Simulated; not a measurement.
A series of calculations on Ga

## 1. Vibrations

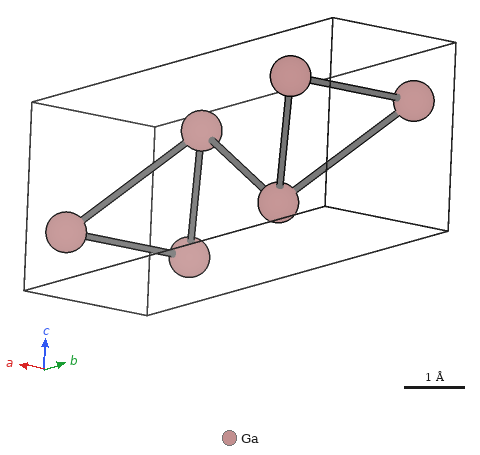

Phonons of crystalline Ga at 1.02 times its rest volume, space group C2/c (No. 15), at the zone centre. The picture is a ball-and-stick view of the conventional cell (2 times the calculation's cell), seen from a free direction. Lengths and directions refer to the drawn axes.

Theory: DFT LDA, scalar-relativistic, plane waves, PAW.

Input file:
```yaml
crystal:
  lattice:
    - [1.3627665266, -3.9254071311, -0.0120741516]
    - [1.3627665266, 3.9254071311, -0.0120741516]
    - [-0.1445633699, 0.0, 3.3071701615]
  atoms:
    - { symbol: Ga, position: [0.8662410705, 0.1337589295, 0.25] }
    - { symbol: Ga, position: [0.1337589295, 0.8662410705, 0.75] }
basis:
  ecutwfc: 420
kpoints:
  mp_grid: { grid: [16, 16, 12] }
hamiltonian:
  xc: lda
scf:
  occupations: { method: fermi_dirac, width: 0.15 }
output:
  eigenvalues: true
phonons:
  method: dfpt
  eigenvectors: true
```

Run as
```bash
dft run input.yaml --threads 1 --pin off --max-ram 3072MiB --backend cpu --events-out ev --progress --plain --runs-dir out
```

The frequencies depend somewhat on the k-mesh and the smearing.

### Which optical modes does it have, at what frequencies, and is it stable there?

The calculation's cell holds 2 atoms, so there are 3 optical modes, in 3 levels. The optical modes span 2B_g + A_g. No level is unstable.

```json
{"level": "1", "symmetry": "B_g", "frequency (cm⁻¹)": "44", "activity": "Raman-active"}
{"level": "2", "symmetry": "B_g", "frequency (cm⁻¹)": "121", "activity": "Raman-active"}
{"level": "3", "symmetry": "A_g", "frequency (cm⁻¹)": "188", "activity": "Raman-active"}
```

The displacement patterns:

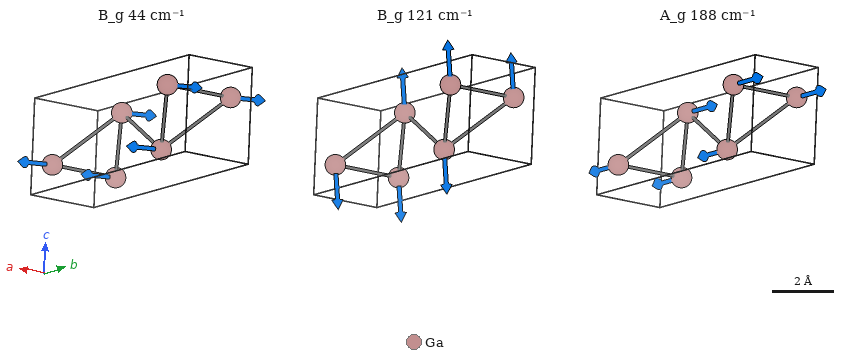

## 2. One mode

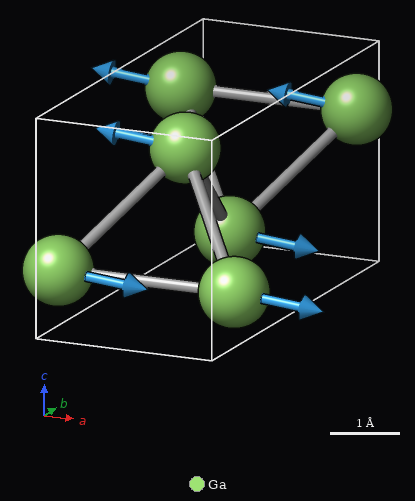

One vibrational mode of crystalline Ga at the zone centre. The blue arrows give the relative displacements of the atoms. The picture is a ball-and-stick view of the conventional cell (2 times the calculation's cell), seen slightly off an axis. Lengths and directions refer to the drawn axes.

All numbers below come from an electronic-structure code, DFT LDA, scalar-relativistic, plane waves, PAW.

Input file:
```yaml
crystal:
  lattice:
    - [1.3542735557, -3.9065382138, -0.0163361335]
    - [1.3542735557, 3.9065382138, -0.0163361335]
    - [-0.1542549587, 0.0, 3.2790070094]
  atoms:
    - { symbol: Ga, position: [0.8663199157, 0.1336800843, 0.25] }
    - { symbol: Ga, position: [0.1336800843, 0.8663199157, 0.75] }
basis:
  ecutwfc: 420
kpoints:
  mp_grid: { grid: [16, 16, 12] }
hamiltonian:
  xc: lda
scf:
  occupations: { method: fermi_dirac, width: 0.15 }
output:
  eigenvalues: true
phonons:
  method: dfpt
  eigenvectors: true
```

Launched with:
```bash
dft run input.yaml --threads 1 --pin off --max-ram 3072MiB --backend cpu --events-out ev --progress --plain --runs-dir out
```

The frequencies depend somewhat on the k-mesh and the smearing.

Question: Give the symmetry, activity and frequency of this mode.

Answer: This is the B_g mode at 1.40 THz, the lowest optical level, Raman-active by symmetry. All motion is roughly along a; atoms of one kind move against one another, with no net shift of their sublattice.

## 3. Softest mode

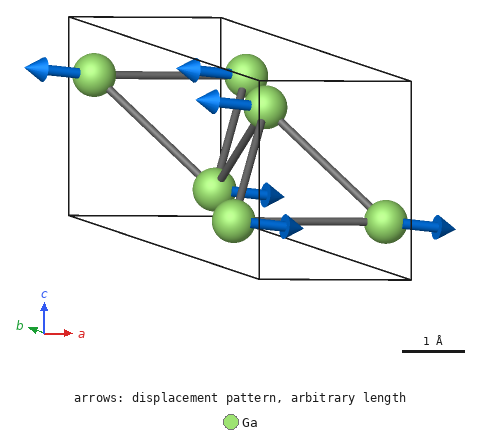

The lowest optical mode of a crystal of Ga at 0.98 times its rest volume, space group C2/c (No. 15), at the zone centre. The blue arrows give the relative displacements of the atoms. Style: ball-and-stick. Shown: the conventional cell (2 times the calculation's cell), slightly off an axis. Lengths and directions refer to the drawn axes.

The calculation used an electronic-structure code, DFT LDA, scalar-relativistic, plane waves, PAW.

Input file:
```yaml
crystal:
  lattice:
    - [1.3453741931, -3.8871656553, -0.0186472564]
    - [1.3453741931, 3.8871656553, -0.0186472564]
    - [-0.1591729051, 0.0, 3.2511652269]
  atoms:
    - { symbol: Ga, position: [0.8664013086, 0.1335986914, 0.25] }
    - { symbol: Ga, position: [0.1335986914, 0.8664013086, 0.75] }
basis:
  ecutwfc: 420
kpoints:
  mp_grid: { grid: [16, 16, 12] }
hamiltonian:
  xc: lda
scf:
  occupations: { method: fermi_dirac, width: 0.15 }
output:
  eigenvalues: true
phonons:
  method: dfpt
  eigenvectors: true
```

Run as
```bash
dft run input.yaml --threads 1 --pin off --max-ram 3072MiB --backend cpu --events-out ev --progress --plain --runs-dir out
```

The frequencies depend somewhat on the k-mesh and the smearing.

Q: Is this crystal at a minimum with respect to the drawn distortion?

A: Yes: this softest mode has a real frequency, and so have all others here. That speaks for this wave vector alone: the rest of the zone wasn't checked in this run. This is the B_g mode at 49 cm⁻¹, the lowest optical level, Raman-active by symmetry. All motion is roughly along a; atoms of one kind move against one another, with no net shift of their sublattice.

Time and hardware: 3 timed runs behind this (LDA phonon) took 3.5 to 3.8 min of wall time each, on one thread of Arm Neoverse V1. The hosts were shared with other jobs. The program was a development build.
